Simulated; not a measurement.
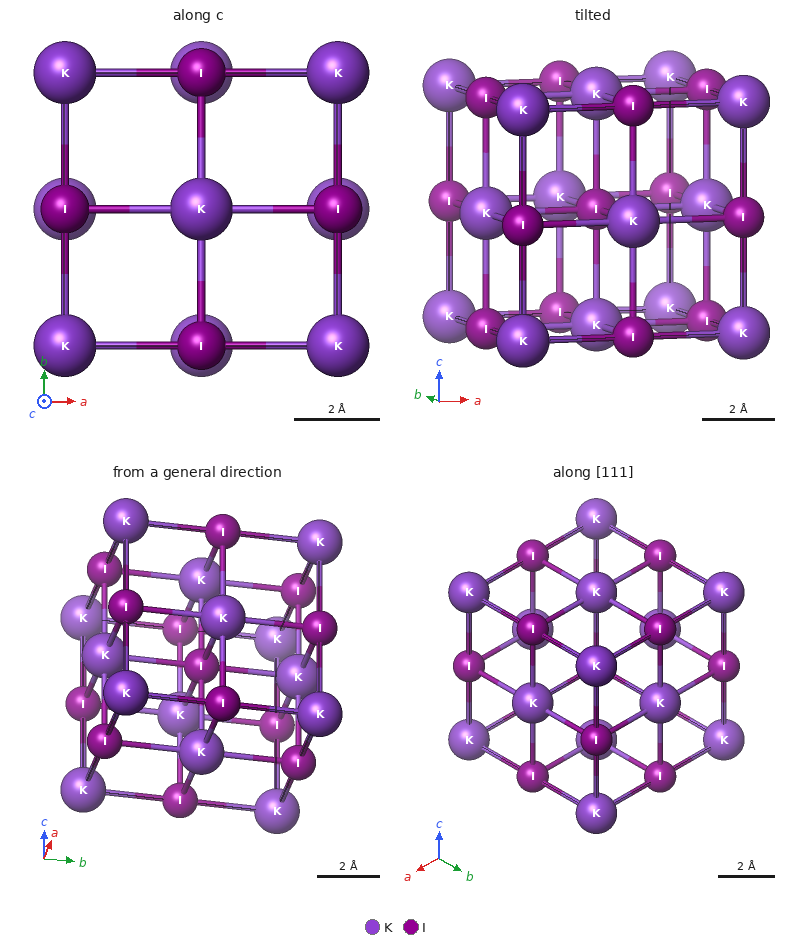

The crystal in a ball-and-stick representation, seen along the c axis, slightly off an axis, from a general direction and along [111]. The edges of the conventional unit cell are marked.

**Count the atoms and give the formula.**

KI. The cell holds 4 K, 4 I, counting shared atoms by their share.

**Which of the Bravais lattices applies?**

Face-centred cubic.

**Space group?**

Fm-3m (No. 225), with K on 4a and I on 4b.

**Give the prototype.**

Rock salt (NaCl type).

**What lies around I?**

Each I has six K in an octahedral arrangement at about 3.2 Å.

The model was built from a structure as deposited in the Crystallography Open Database. The cell was then strained or its atoms displaced on purpose. It went into a calculation with the program.

At this level of theory the run's own cell isn't at rest (compressed, at 7 GPa), so its distances can differ from those at equilibrium, the more so the softer the solid.

Cost: the PBE single point behind this (2 atoms in its input) took 2 s of wall time on one thread of Arm Neoverse V1, with a peak memory of 0.3 GiB. The host was shared, and the program was a development build.
